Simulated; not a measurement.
MoSi2: geometry relaxation (part 3 of 3)

The same run, continued: MoSi2 (I4/mmm, 3 atoms in the cell); DFT, PBE, plane waves, PAW, no spin polarisation; cutoff 240 eV, 18×18×18 k-mesh, Fermi–Dirac smearing of 0.15 eV. The structure derives from an entry of the Crystallography Open Database. The settings are looser than a standard set-up, so the numbers are not reference values.

Geometry of the input (Å; fractional positions):
```
-1.6088  1.6088  3.9489
1.6088  -1.6088  3.9489
1.6088  1.6088  -3.9489
Si 0.3351  0.3351  0.0000
Si 0.6649  0.6649  0.0000
Mo 0.0000  0.0000  0.0000
```

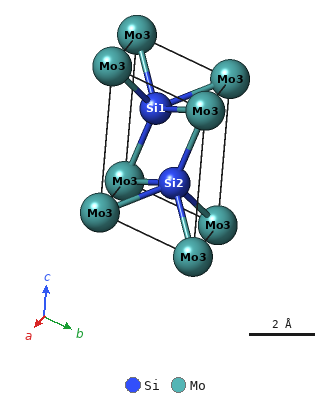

Fig. 1: The geometry at step 15 of the log (ball-and-stick view of the reduced cell, seen slightly off an axis; atoms are numbered from 1 in the order of the input).

### Trajectory as extended XYZ, continued
```
3
Lattice="-1.6087 1.6087 3.9518 1.6087 -1.6087 3.9518 1.6087 1.6087 -3.9518" Properties=species:S:1:pos:R:3:forces:R:3 step=14 energy=-6228.13857 pressure_GPa=-0.00
Si    0.0000    0.0000    2.6477    0.0000   0.0000   0.0000
Si    0.0000    0.0000    5.2559    0.0000   0.0000   0.0000
Mo    0.0000    0.0000    0.0000    0.0000   0.0000   0.0000
3
Lattice="-1.6087 1.6087 3.9519 1.6087 -1.6087 3.9519 1.6087 1.6087 -3.9519" Properties=species:S:1:pos:R:3:forces:R:3 step=15 energy=-6228.13862 pressure_GPa=-0.00
Si    0.0000    0.0000    2.6478    0.0000   0.0000   0.0000
Si    0.0000    0.0000    5.2561    0.0000   0.0000   0.0000
Mo    0.0000    0.0000    0.0000    0.0000   0.0000   0.0000
3
Lattice="-1.6087 1.6087 3.9519 1.6087 -1.6087 3.9519 1.6087 1.6087 -3.9519" Properties=species:S:1:pos:R:3:forces:R:3 step=16 energy=-6228.13870 pressure_GPa=-0.00
Si    0.0000    0.0000    2.6478    0.0000   0.0000   0.0000
Si    0.0000    0.0000    5.2561    0.0000   0.0000   0.0000
Mo    0.0000    0.0000    0.0000    0.0000   0.0000   0.0000
```

### Summary

| quantity | value |
| --- | --- |
| outcome | converged |
| space group (tolerance 0.01 Å) | I4/mmm (139) |
| electrons treated | 22 |
| free energy | −6228.1387 eV |
| Fermi energy | 15.691 eV |
| gap on the k-point mesh | none (metallic) |
| pressure | 0.00 GPa |
| final volume | 40.91 Å³ |
| largest force (length of the vector) at the end | under 0.001 eV/Å |
| final cell | a = 4.560 Å, b = 4.560 Å, c = 4.560 Å, α = 138.68°, β = 138.68°, γ = 59.86° |
| wall time | 2.1 min |
| peak memory | 0.43 GiB |

Settings noted for this run: cell and atoms relaxed tightly for response. These settings are looser than, or depart from, a standard set-up, so the numbers are not reference values for this system. Results are sensitive to the k-point mesh. Warnings of the run: the cutoff is below the recommended one.

Hardware: one thread of Arm Neoverse V2. The host was shared, and the program was a development build.
